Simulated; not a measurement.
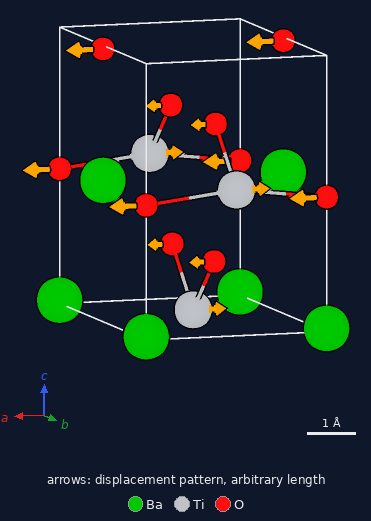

The lowest optical mode of crystalline BaTiO₃, space group Amm2 (No. 38), at the zone centre. The orange arrows give the relative displacements of the atoms. The picture is a ball-and-stick view of the conventional cell (2 times the calculation's cell), seen from a free direction. Lengths and directions refer to the drawn axes. Only the shorter bonds are drawn.

All numbers below come from DFT PBE, scalar-relativistic, plane waves, PAW.

Input file:
```yaml
crystal:
  lattice:
    - [3.9716897091, 0.0, 0.0]
    - [0.0, 2.8910056602, 2.9164937201]
    - [0.0, -2.8910056602, 2.9164937201]
  atoms:
    - { symbol: Ba, position: [0.0, 0.0116336351, 0.0116336351] }
    - { symbol: Ti, position: [0.5, 0.5278559287, 0.5278559287] }
    - { symbol: O, position: [0.0, 0.4871756367, 0.4871756367] }
    - { symbol: O, position: [0.5, 0.493233417, 0.9763213824] }
    - { symbol: O, position: [0.5, 0.9763213824, 0.493233417] }
basis:
  ecutwfc: 420
kpoints:
  mp_grid: { grid: [8, 8, 8] }
hamiltonian:
  xc: pbe
scf:
  occupations: { method: fixed }
output:
  eigenvalues: true
phonons:
  method: dfpt
  dielectric: true
  rigid_motions: translations
  eigenvectors: true
```

Launched with:
```bash
dft run input.yaml --threads 4 --pin off --max-ram 12288MiB --backend cpu --events-out ev --progress --plain --runs-dir out
```

Frequencies are those without the non-analytic (LO–TO) term.

### Is the structure stable against all modes at this point?

No. This is the B₁ mode at 51i cm⁻¹, the lowest optical level, infrared- and Raman-active by symmetry. The Ba atoms hardly move; the O (2a) and O (4e) sublattices move against the Ti sublattice, along a; the kinetic energy is shared as O 55 %, Ti 45 %. The frequency is imaginary, so the structure is unstable against this distortion. Freezing in the drawn pattern lowers the space group from Amm2 to Cm (No. 8). Its infrared intensity is 71 (D/Å)²/amu.

The PBE phonon run behind this took 4.1 min of wall time on 4 threads of Arm Neoverse V1, with a peak memory of 2.3 GiB. The host was shared, so the time is rough. The program was a development build.
